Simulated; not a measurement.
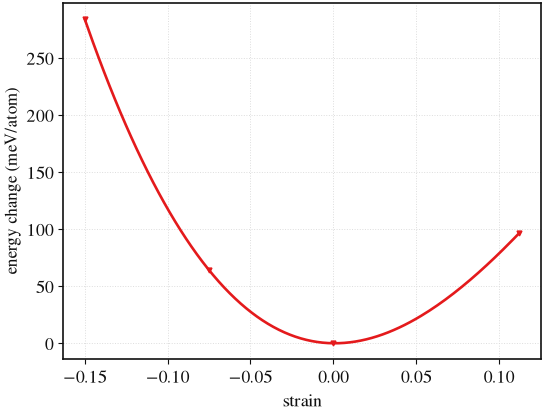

The plot gives the computed energy change against strain.

Method: homogeneous strain of a crystal along one Voigt pattern with engineering shear, fractional coordinates fixed, by plane-wave density functional theory with PAW datasets, free energies less that of the undisturbed cell, pressure positive in compression; scalar-relativistic. Level: r2SCAN, no spin polarisation.

**For which of these solids was it computed?**
A. TiAl₃, Pm-3m (No. 221), 15.5 Å³/atom, strain pattern [0, 1, 0, 0, 0, 0]
B. CaF₂, Fm-3m (No. 225), 13.6 Å³/atom, strain pattern [0, 0, 0, 1, 0, 0]
C. ZnS, P6_3mc (No. 186), 19.6 Å³/atom, strain pattern [0, 0, 0, 0, 0, 1]

A, TiAl₃: energy change from 0 meV/atom to 284 meV/atom. The others give: CaF₂, energy change from 0.00 meV/atom to 2.75 meV/atom; ZnS, energy change from 0.00 meV/atom to 1.49 meV/atom.

For CaF₂, limits of the calculation: reference crystal is not relaxed.

For ZnS, limits of the calculation: reference crystal is not relaxed.

Run times: 22 of the runs behind this (r2SCAN single point; inputs of 3 to 4 atoms) took 2.6 to 98 s of wall time each (median 30 s), on one thread of various AMD EPYC, Arm Neoverse and Intel Xeon processors. The hosts were shared with other jobs. The program was a development build.
